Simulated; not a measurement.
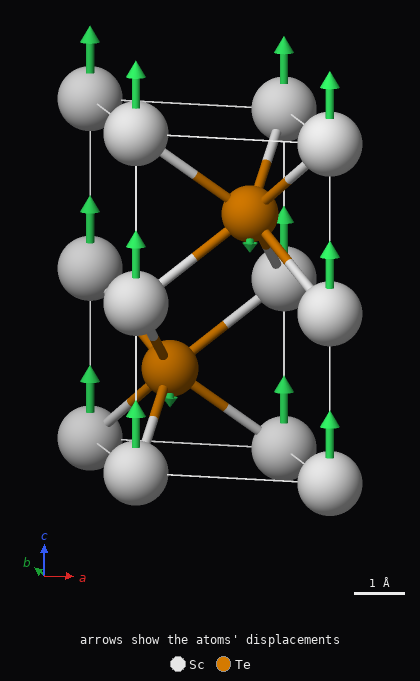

Normal modes of a crystal of ScTe, at the zone centre. The optical levels lie at 113 (×2), 134, 182 (×2), 190, 199 (×2), 214 cm⁻¹. One mode is drawn. Displacements are drawn as green arrows; their common scale and sign are arbitrary. A ball-and-stick model of the cell of the calculation, seen slightly off an axis.

Theory: DFT PBE, scalar-relativistic, plane waves, PAW. Set-up: plane-wave cutoff 420 eV; k-point mesh 12 × 12 × 8; occupations fermi dirac; smearing width 0.15 eV; no spin polarisation.

The frequencies depend somewhat on the k-mesh and the smearing.

Which of these frequencies is the drawn mode's?

Answer. The level at 190 cm⁻¹. This is the A₂u mode, optical level 4 of 6, counted from below, infrared-active by symmetry. The Sc sublattice moves against the Te sublattice, along c; the kinetic energy is shared as Sc 74 %, Te 26 %. The crystal is a metal, so free carriers screen the infrared response.

The PBE phonon run behind this needed 15 min on one thread of AMD EPYC 9R45 (Zen 5), with a peak memory of 2.3 GiB. Command: `dft run input.yaml --threads 1 --pin off --max-ram 2560MiB --backend cpu --events-out ev --progress --plain --runs-dir out`. The host was shared, and the program was a development build.
